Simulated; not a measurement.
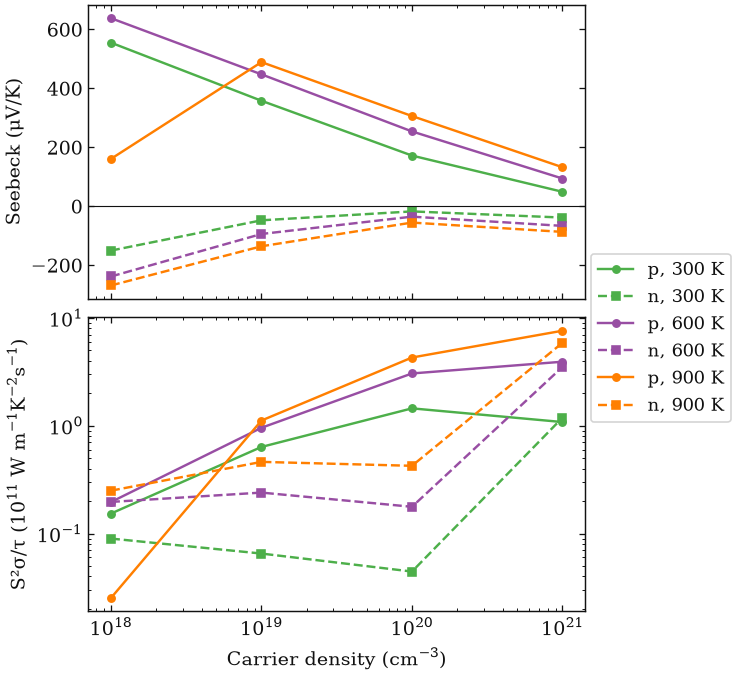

Seebeck coefficient and power factor over the relaxation time against doping (rigid bands, constant relaxation time).

System: CdTe, space group F-43m, 2 atoms in the cell.

```cif
data_structure
_symmetry_space_group_name_H-M 'F-43m'
_symmetry_Int_Tables_number 216
_cell_length_a 6.4893
_cell_length_b 6.4893
_cell_length_c 6.4893
_cell_angle_alpha 90.000
_cell_angle_beta 90.000
_cell_angle_gamma 90.000
_cell_volume 273.28
loop_
_atom_site_label
_atom_site_type_symbol
_atom_site_symmetry_multiplicity
_atom_site_Wyckoff_symbol
_atom_site_fract_x
_atom_site_fract_y
_atom_site_fract_z
_atom_site_occupancy
Cd1 Cd 4 a 0.00000 0.00000 0.00000 1
Te1 Te 4 c 0.25000 0.25000 0.25000 1
```

DFT PBEsol, scalar-relativistic, plane waves, PAW, no spin polarisation, 8×8×8 k mesh.

What are the Seebeck coefficients at 300 K and 10¹⁹ cm⁻³, and what do they say about the bands?

At 300 K and 10¹⁹ cm⁻³ the Seebeck coefficient is 358 μV/K for holes and −48 μV/K for electrons; the larger size for holes shows the larger density-of-states mass of the valence band.

Which case has the largest power factor over τ?

The largest power factor over τ is for p type at 10²¹ cm⁻³ and 900 K, about 7.6 × 10¹¹ W m⁻¹ K⁻² s⁻¹.

The bands are interpolated from a finite k mesh, so the values are approximate.

Timing: the run behind this (2 atoms in its input, 2 SCF iterations) took 75 s of wall time on one thread of AMD EPYC 9R45 (Zen 5), with a peak memory of 1.1 GiB. Command: `dft run input.yaml --threads 1 --pin off --max-ram 3072MiB --backend cpu --events-out ev --progress --plain --runs-dir out`. The host was shared with other jobs. The program was a development build.
